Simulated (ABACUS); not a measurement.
**Single-point calculation of SiO₂ (part 2 of 2)**

SiO₂ (Imma, 12 atoms in the cell); Kohn-Sham DFT of a periodic cell, PBE, PseudoDojo NC SR 0.4.1 PBE standard, no spin polarisation (ABACUS 3.10.1); cutoff 1360.57 eV, 1×1×1 k-mesh, fermi-dirac of 0.05 eV. The structure derives from a Materials Project entry. Some settings of this run were made unusual or wrong on purpose.

Geometry of the input (Å; fractional positions):
```
-2.6233  4.7768  4.4417
2.6233  -4.7768  4.4417
2.6233  4.7768  -4.4417
Si 0.2603  0.8449  0.4154
Si 0.0705  0.1551  0.9154
Si 0.7397  0.1551  0.5846
Si 0.9295  0.8449  0.0846
O  0.5000  0.0000  0.5000
O  0.0000  0.0000  0.0000
O  0.7932  -0.0000  0.2932
O  0.2068  0.5000  0.2068
O  0.2068  0.0000  0.7068
O  0.7932  0.5000  0.7932
O  0.8693  0.1193  0.7500
O  0.1307  0.8807  0.2500
```

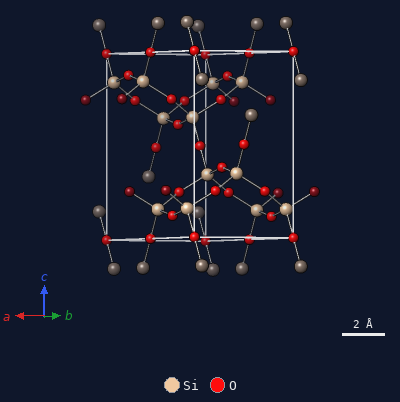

The structure as given in the input (ball-and-stick view of the cell 2 times as large as that of the calculation, set on its symmetry axes, seen at an oblique angle; neighbours outside the cell are drawn fainter). An atom can appear more than once, as a periodic image.

### Output, continued
```
 SETUP SEARCHING RADIUS FOR PROGRAM TO SEARCH ADJACENT ATOMS
                  longest orb rcut (Bohr) = 7
   longest nonlocal projector rcut (Bohr) = 1.94
                     search radius (Bohr) = 17.9
              searching radius is (Bohr)) = 17.9
         searching radius unit is (Bohr)) = 1.89
                         PeriodicBoundary = 1
                        Radius(unit:lat0) = 9.46
                                   glayer = [ 3, 4, 4 ]
                             glayer_minus = [ 2, 3, 3 ]

Find the coordinate range of the input atom(unit:lat0).
                                  min_tau = [ -22.3, -40.6, -38.6 ]
                                  max_tau = [ 23.6, 45.4, 43 ]
                                BoxNumber = [ 5, 7, 7 ]

 SETUP EXTENDED REAL SPACE GRID FOR GRID INTEGRATION
                          real space grid = [ 90, 90, 90 ]
                 big cell numbers in grid = [ 30, 30, 30 ]
             meshcell numbers in big cell = [ 3, 3, 3 ]
                        extended fft grid = [ 18, 25, 25 ]
                dimension of extened grid = [ 67, 81, 81 ]
                            UnitCellTotal = 27
              Atom number in sub-FFT-grid = 12
    Local orbitals number in sub-FFT-grid = 156
                                ParaV.nnr = 189956
                                 init_chg = atomic

 LCAO ALGORITHM --------------- ION=   1  ELEC=   1--------------------------------

 Density error is 0.208312511477
----------------------------------------------------------
     Energy           Rydberg                 eV
----------------------------------------------------------
 E_KohnSham     -297.9624429527      -4053.9870141563
 E_Harris       -272.6197251059      -3709.1816486332
 E_Fermi        0.0492734146         0.6703991987
----------------------------------------------------------

 LCAO ALGORITHM --------------- ION=   1  ELEC=   2--------------------------------

 Density error is 0.123097316327
----------------------------------------------------------
     Energy           Rydberg                 eV
----------------------------------------------------------
 E_KohnSham     -298.9296265405      -4067.1462219632
 E_Harris       -312.5570954965      -4252.5574490825
 E_Fermi        0.1854376490         2.5230086499
----------------------------------------------------------

 LCAO ALGORITHM --------------- ION=   1  ELEC=   3--------------------------------

 Density error is 0.0258421899983
----------------------------------------------------------
     Energy           Rydberg                 eV
----------------------------------------------------------
 E_KohnSham     -299.1287592067      -4069.8555608817
 E_Harris       -298.4675066042      -4060.8587576696
 E_Fermi        0.1511672092         2.0567353958
----------------------------------------------------------

 LCAO ALGORITHM --------------- ION=   1  ELEC=   4--------------------------------

 Density error is 0.00523775355917
----------------------------------------------------------
     Energy           Rydberg                 eV
----------------------------------------------------------
 E_KohnSham     -299.1287555497      -4069.8555111248
 E_Harris       -299.1451955223      -4070.0791884279
 E_Fermi        0.1652268738         2.2480269471
----------------------------------------------------------

 LCAO ALGORITHM --------------- ION=   1  ELEC=   5--------------------------------

 Density error is 0.00254027944226
----------------------------------------------------------
     Energy           Rydberg                 eV
----------------------------------------------------------
 E_KohnSham     -299.1289754075      -4069.8585024444
 E_Harris       -299.0308178460      -4068.5230003058
 E_Fermi        0.1652422857         2.2482366358
----------------------------------------------------------

 LCAO ALGORITHM --------------- ION=   1  ELEC=   6--------------------------------

 Density error is 0.00112378605403
----------------------------------------------------------
     Energy           Rydberg                 eV
----------------------------------------------------------
 E_KohnSham     -299.1289969134      -4069.8587950462
 E_Harris       -299.0070432343      -4068.1995301193
 E_Fermi        0.1659885008         2.2583894129
----------------------------------------------------------

 LCAO ALGORITHM --------------- ION=   1  ELEC=   7--------------------------------

 Density error is 0.000189103409868
----------------------------------------------------------
     Energy           Rydberg                 eV
----------------------------------------------------------
 E_KohnSham     -299.1290097644      -4069.8589698931
 E_Harris       -299.1052749741      -4069.5360415045
 E_Fermi        0.1675266544         2.2793170668
----------------------------------------------------------

 LCAO ALGORITHM --------------- ION=   1  ELEC=   8--------------------------------

 Density error is 9.30932665846e-05
----------------------------------------------------------
     Energy           Rydberg                 eV
----------------------------------------------------------
 E_KohnSham     -299.1290167398      -4069.8590647991
 E_Harris       -299.1193394495      -4069.7273985091
 E_Fermi        0.1677036167         2.2817247622
----------------------------------------------------------

 LCAO ALGORITHM --------------- ION=   1  ELEC=   9--------------------------------

 Density error is 2.75202538575e-05
----------------------------------------------------------
     Energy           Rydberg                 eV
----------------------------------------------------------
 E_KohnSham     -299.1290177550      -4069.8590786109
 E_Harris       -299.1273023748      -4069.8357396668
 E_Fermi        0.1678002802         2.2830399361
----------------------------------------------------------

 LCAO ALGORITHM --------------- ION=   1  ELEC=  10--------------------------------

 Density error is 8.33158710223e-06
----------------------------------------------------------
     Energy           Rydberg                 eV
----------------------------------------------------------
 E_KohnSham     -299.1290178412      -4069.8590797833
 E_Harris       -299.1281844693      -4069.8477411775
 E_Fermi        0.1678189942         2.2832945540
----------------------------------------------------------

 LCAO ALGORITHM --------------- ION=   1  ELEC=  11--------------------------------

 Density error is 1.28487595832e-06
----------------------------------------------------------
     Energy           Rydberg                 eV
----------------------------------------------------------
 E_KohnSham     -299.1290178431      -4069.8590798105
 E_Harris       -299.1290265598      -4069.8591984072
 E_Fermi        0.1678287988         2.2834279527
----------------------------------------------------------

 LCAO ALGORITHM --------------- ION=   1  ELEC=  12--------------------------------

 Density error is 3.01728282742e-07
----------------------------------------------------------
     Energy           Rydberg                 eV
----------------------------------------------------------
 E_KohnSham     -299.1290178431      -4069.8590798092
 E_Harris       -299.1290239472      -4069.8591628610
 E_Fermi        0.1678291788         2.2834331228
----------------------------------------------------------

 LCAO ALGORITHM --------------- ION=   1  ELEC=  13--------------------------------

 Density error is 5.04409604014e-08
----------------------------------------------------------
     Energy           Rydberg                 eV
----------------------------------------------------------
 E_KohnSham     -299.1290178429      -4069.8590798075
 E_KS(sigma->0) -299.1290178429      -4069.8590798075
 E_Harris       -299.1290200936      -4069.8591104297
 E_band         -35.9223977434       -488.7492951328
 E_one_elec     -292.3177049280      -3977.1864133040
 E_Hartree      173.1071428343       2355.2435070461
 E_xc           -80.8868929692       -1100.5226378977
 E_Ewald        -99.0315627799       -1347.3935356519
 E_entropy(-TS) 0.0000000000         0.0000000000
 E_descf        0.0000000000         0.0000000000
 E_exx          0.0000000000         0.0000000000
 E_Fermi        0.1678291829         2.2834331784
----------------------------------------------------------

 charge density convergence is achieved
 final etot is -4069.8590798 eV
 EFERMI = 2.2834331784 eV

 STATE ENERGY(eV) AND OCCUPATIONS    NSPIN == 1
 1/1 kpoint (Cartesian) = 0.0000 0.0000 0.0000 (25369 pws)
       1       -20.1258        2.00000
       2       -19.1285        2.00000
       3       -18.8612        2.00000
       4       -18.6756        2.00000
       5       -18.2072        2.00000
       6       -18.0198        2.00000
       7       -17.9700        2.00000
       8       -17.9558        2.00000
       9       -9.75355        2.00000
      10       -9.27025        2.00000
      11       -8.76590        2.00000
      12       -6.59753        2.00000
      13       -6.48808        2.00000
      14       -6.37075        2.00000
      15       -6.36636        2.00000
      16       -5.82881        2.00000
      17       -3.94437        2.00000
      18       -3.68410        2.00000
      19       -3.13890        2.00000
      20       -3.05774        2.00000
      21       -2.71482        2.00000
      22       -2.64005        2.00000
      23       -2.63125        2.00000
      24       -2.60118        2.00000
      25       -1.95748        2.00000
      26       -1.95170        2.00000
      27       -1.91370        2.00000
      28       -1.71696        2.00000
      29       -1.62436        2.00000
      30       -1.11621        2.00000
      31      -0.859148        2.00000
      32      -0.437664        2.00000
      33        6.40193    3.37438e-36
      34        8.56055    6.00670e-55
      35        8.82100    3.28421e-57
      36        8.94820    2.57961e-58
      37        9.20477    1.52426e-60
      38        9.21227    1.31192e-60
      39        9.68650    9.97155e-65

 correction force for each atom along direction 1 is 2.05111e-15
 correction force for each atom along direction 2 is -1.59228e-10
 correction force for each atom along direction 3 is -9.12889e-11
------------------------------------------------------------------------------------------
 TOTAL-FORCE (eV/Angstrom)
------------------------------------------------------------------------------------------
                       Si1         0.0000000000        -0.2848396336        -0.4717776277
                       Si2         0.0000000000        -0.2848396336         0.4717776277
                       Si3         0.0000000000         0.2848396336         0.4717776277
                       Si4         0.0000000000         0.2848396336        -0.4717776277
                        O1         0.0000000000         0.0000000000         0.0000000000
                        O2         0.0000000000         0.0000000000         0.0000000000
                        O3         0.0000000000        -0.5952203255         0.0000000000
                        O4         0.0000000000         0.5952203255         0.0000000000
                        O5         0.0000000000         0.5952203255         0.0000000000
                        O6         0.0000000000        -0.5952203255         0.0000000000
                        O7         0.0000000000         0.0000000000        -0.5085260620
                        O8         0.0000000000         0.0000000000         0.5085260620
------------------------------------------------------------------------------------------

----------------------------------------------------------------
 TOTAL-STRESS (KBAR)
----------------------------------------------------------------
        81.1045952752        -0.0000000000         0.0000000000
         0.0000000000        59.5488770262        -0.0000000000
         0.0000000000         0.0000000000        52.9225955131
----------------------------------------------------------------
 TOTAL-PRESSURE: 64.525356 KBAR

 --------------------------------------------
 !FINAL_ETOT_IS -4069.8590798075097155 eV
 --------------------------------------------
```

Command: `OMP_NUM_THREADS=4 abacus > log`.
